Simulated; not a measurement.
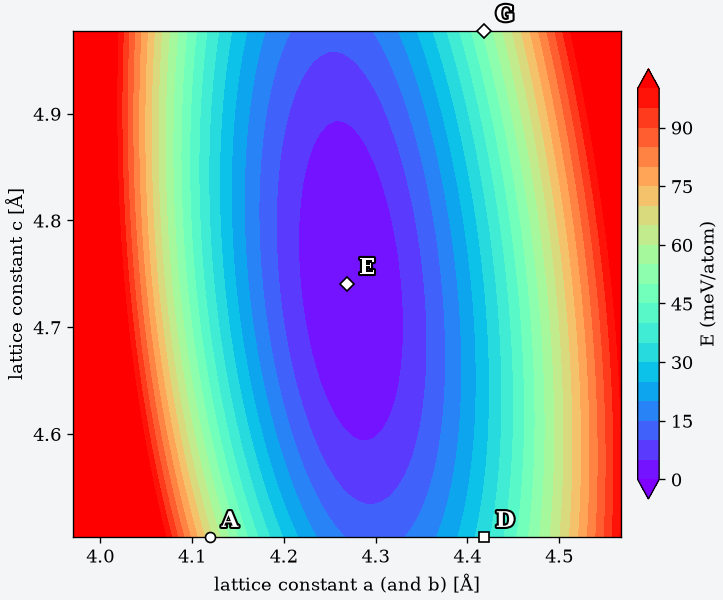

SrAlSi (P-6m2, No. 187; 3 atoms in the cell). The energy is mapped over the lattice constants a and c of the conventional cell. The first coordinate is: lattice constant a (and b); the second: lattice constant c. Nothing is relaxed (symmetry fixes all fractional coordinates). Grid: 5 × 5 points. Points are written as (first, second). Energies: meV/atom, counted from the lowest grid point. Computed with DFT PBE, scalar-relativistic, plane waves, PAW. Settings: cutoff 420 eV, k-mesh 12×12×8 in the order of the run's cell vectors, gaussian smearing 0.15 eV, no spin polarisation.

The picture shows filled contours, one colour for all values above the top of the scale, lettered points. Between grid points the surface is interpolated.

### Rank the lettered points by energy, lowest first.

E (0 meV/atom), D (33 meV/atom), G (51 meV/atom), A (66 meV/atom).

Timing: the run behind this (3 atoms in its input) took 4.5 min on one thread of Arm Neoverse V1. The host was shared, so the time is rough. The program was a development build.
